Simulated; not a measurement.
**Energy of BN along a strain of the cell**

System: BN (P2₁/m, 4 atoms in the cell).
Method: DFT LDA, scalar-relativistic, plane waves, PAW, PAW set soft_1, no spin polarisation.

The 7 runs differ only in the geometry, by a strain of the cell at fixed fractional positions. Against run 4, the strain is εxx = −0.5 η, εyy = −0.5 η and εzz = η. The structure derives from an entry of the Crystallography Open Database.

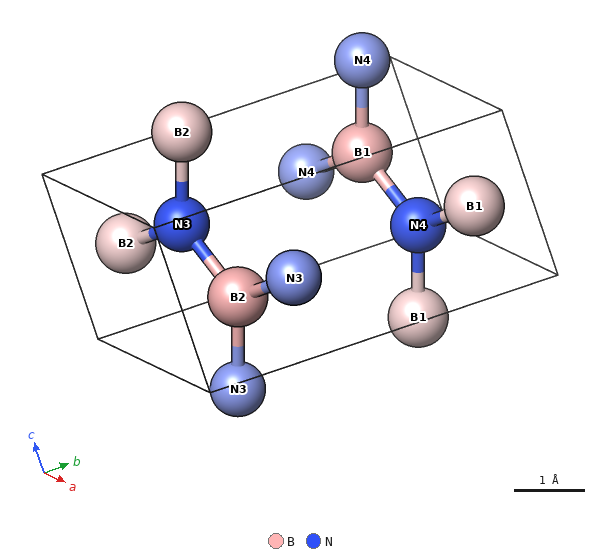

Figure 1. The structure of run 4 (ball-and-stick view of the cell of the calculation, set on other vectors, seen at an oblique angle; neighbours outside the cell are drawn fainter; atoms are numbered from 1 in the order of the input).

**Input of run 4**
```yaml
crystal:
  lattice:
    - [2.4883517136, 0.0, 0.0]
    - [-1.2441758568, 2.1549757975, 0.0]
    - [0.0, 0.0, 6.4952714786]
  atoms:
    - { symbol: B, position: [0.2755842622, 0.6666666667, 0.25] }
    - { symbol: B, position: [0.7244157378, 0.3333333333, 0.75] }
    - { symbol: "N", position: [0.3910073054, 0.6666666667, 0.75] }
    - { symbol: "N", position: [0.6089926946, 0.3333333333, 0.25] }
basis:
  ecutwfc: 520.0
kpoints:
  mp_grid: { grid: [12, 12, 4] }
hamiltonian:
  xc: lda
  pseudopotentials: { kind: paw, paw: { folder: soft_1 } }
scf:
  occupations: { method: gaussian, width: 0.05 }
output:
  forces: true
  stress: true
  eigenvalues: true
```

Command:
```bash
dft run input.yaml --threads 1 --pin off --max-ram 2048MiB --backend cpu --events-out ev --progress --plain --runs-dir out
```

Run 6 differs from it as follows:
```diff
-    - [2.4883517136, 0.0, 0.0]
-    - [-1.2441758568, 2.1549757975, 0.0]
-    - [0.0, 0.0, 6.4952714786]
+    - [2.4302487011, 0.0, 0.0]
+    - [-1.2151243505, 2.1046571126, 0.0]
+    - [0.0, 0.0, 6.7986006567]
```

**Results, with one run withheld**

```tsv
run	strain parameter η (%)	free energy per atom, from the lowest run given (meV)	pressure (GPa)	gap on the mesh (eV)
1	−7.0000	74.91	−22.95	2.94
2	−4.6700	34.34	−15.92	3.12
3	−2.3300	8.92	−8.25	3.31
4	0.0000	0.00	0.03	3.51
5	2.3300	8.70	8.97	3.72
6	4.6700	?	?	?
7	7.0000	84.82	29.07	4.02
```

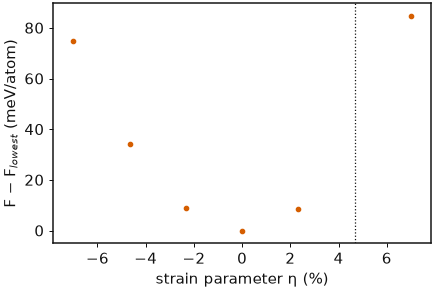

Figure 2. Free energy per atom of the runs given; the dotted line marks run 6.

Estimate the energy of run 6 from the others.

A cubic polynomial in the coordinate, fitted to the 6 runs given, misses them by at most 0.04 meV per atom. With x = η + 0.7783, it reads F = 1.0447 − 2.6354 x + 1.5905 x² + 0.017085 x³ (meV per atom). At run 6 it gives 36.66 meV per atom, and the run itself gives 36.55. The fit has its minimum at η = 0.0394 %. The gap on the mesh goes, without turning, from 2.94 eV in run 1 to 4.02 eV in run 7; run 6 has 3.89 eV. These are gaps of this functional on this mesh, which can miss the band edges; they aren't the measured gap.

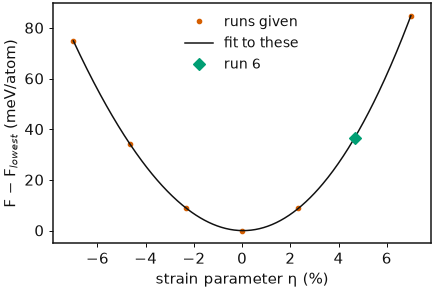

Figure 3. The fit and the withheld run.

**Output, shortened to warnings, some set-up lines, iterations and results (run 6)**
```
Warning: [file] the record states the generating functional pbe (its physics header spells it `PBE`), which answers neither for hamiltonian.xc's functional nor for the lda family's — results may be inconsistent (PPs are generated against a specific XC)
Warning: [file] the record states the generating functional pbe (its physics header spells it `PBE`), which answers neither for hamiltonian.xc's functional nor for the lda family's — results may be inconsistent (PPs are generated against a specific XC)
Basis set: ecut = 520 eV, 943 PW (Γ)
Symmetry: 4 space group operations
k-points: 222 of 576
Initial density: superposition of atomic densities (chi_scale 0.1, normalization cell, long waves kept (reshape's long-wave potential 0.01 eV rms))
[...]
SCF iter   1: F=—  HF=-1056.063502 eV  |F-HF|=—  |Δ(HF+E_count)|=         —  Δρ=1.61e-1  dr2=8.78e0  ethr=3.10e-3  ⟨swp⟩=5.8  Hψ=16077  notcnv=0
SCF iter   2: F=—  HF=-1052.890550 eV  |F-HF|=—  |Δ(HF+E_count)|=    3.17e0  Δρ=7.20e-2  dr2=9.52e-1  ethr=3.10e-3  ⟨swp⟩=3.2  Hψ=8162  notcnv=0
SCF iter   3: F=—  HF=-1052.588892 eV  |F-HF|=—  |Δ(HF+E_count)|=   3.02e-1  Δρ=2.26e-2  dr2=9.59e-2  ethr=3.10e-3  ⟨swp⟩=2.3  Hψ=6306  notcnv=0
SCF iter   4: F=—  HF=-1052.565911 eV  |F-HF|=—  |Δ(HF+E_count)|=   2.30e-2  Δρ=9.60e-3  dr2=1.81e-2  ethr=5.99e-4  ⟨swp⟩=2.1  Hψ=3895  notcnv=0
SCF iter   5: F=—  HF=-1052.561036 eV  |F-HF|=—  |Δ(HF+E_count)|=   4.87e-3  Δρ=1.71e-3  dr2=5.11e-4  ethr=1.13e-4  ⟨swp⟩=3.1  Hψ=5342  notcnv=0
SCF iter   6: F=—  HF=-1052.560931 eV  |F-HF|=—  |Δ(HF+E_count)|=   1.05e-4  Δρ=2.51e-4  dr2=1.24e-5  ethr=3.19e-6  ⟨swp⟩=1.9  Hψ=4322  notcnv=0
SCF iter   7: F=—  HF=-1052.560927 eV  |F-HF|=—  |Δ(HF+E_count)|=   4.40e-6  Δρ=1.57e-5  dr2=5.33e-8  ethr=6.25e-10  ⟨swp⟩=5.1  Hψ=17355  notcnv=0
SCF iter   8: F=-1052.560927 eV  HF=-1052.560927 eV  |F-HF|=5.78e-11  |Δ(HF+E_count)|=   1.74e-8  Δρ=7.35e-7  dr2=1.08e-10  ethr=3.33e-10  ⟨swp⟩=2.2  Hψ=9655  notcnv=0
SCF 1 converged in 8 iterations: F = -1052.560927 eV  dr2 = 1.08e-10
SCF converged after 8 iterations
Free energy (F): -1052.560927 eV
Harris-Foulkes:  -1052.560927 eV  (|F-HF|=5.78e-11)
Internal energy: -1052.560927 eV  (E = F + TS)
E sigma→0 (E₀):  -1052.560927 eV
Fermi energy:    6.735133 eV
--- Per-component energies (eV) ---
  E_band       = -40.766215
  E_kinetic    = 370.820757
  E_local      = -706.171483  (includes V_loc(G=0)·N_el)
  E_nonlocal   = 91.616183
  E_hartree    = 241.430528
  E_xc         = -183.797290
  E_vxc        = -227.951159  (∫ρ·V_xc dr)
  E_paw        = -385.168575  (= ΣΔE_a)
  E_vpaw       = -51.941239  (= ΣTr[D̂ρ^β])
  E_aug_tail   = -0.000114  (compensation charges beyond the density's cutoff)
  E_ewald      = -481.542690
  E_core_change = 0.251757  (= ΣΔE_core)
  E_smearing   = -0.000000  (= −TS)
  E_closure    = -0.000000  (closes the sum)
  Σ components = -1052.560927   (vs F -1052.560927, Δ=0.00e0)
--- Forces (eV/Å), atoms counted from 1 ---
  atom   1  B      0.01340348     0.00272521     0.00000000
  atom   2  B     -0.01340348    -0.00272521     0.00000000
  atom   3  N     -0.00186456     0.00777700     0.00000000
  atom   4  N      0.00186456    -0.00777700     0.00000000
  max |Σ_I F_I| component: 1.95e-18 eV/Å
--- Stress (GPa, compression-positive) ---
       28.403497      -0.104270       0.000000
       -0.104270      28.402625       0.000000
        0.000000       0.000000      -0.819023
  P = ⅓ Tr σ = 18.6624 GPa (186.624 kbar)
```

The program warns: the PAW datasets were made with another functional.

Cost: 7 timed runs behind this (LDA single point; inputs of 4 atoms) needed 13 to 16 s of wall time each (median 15 s), on one thread of Arm Neoverse N1. The hosts were shared with other jobs. The program was a development build.
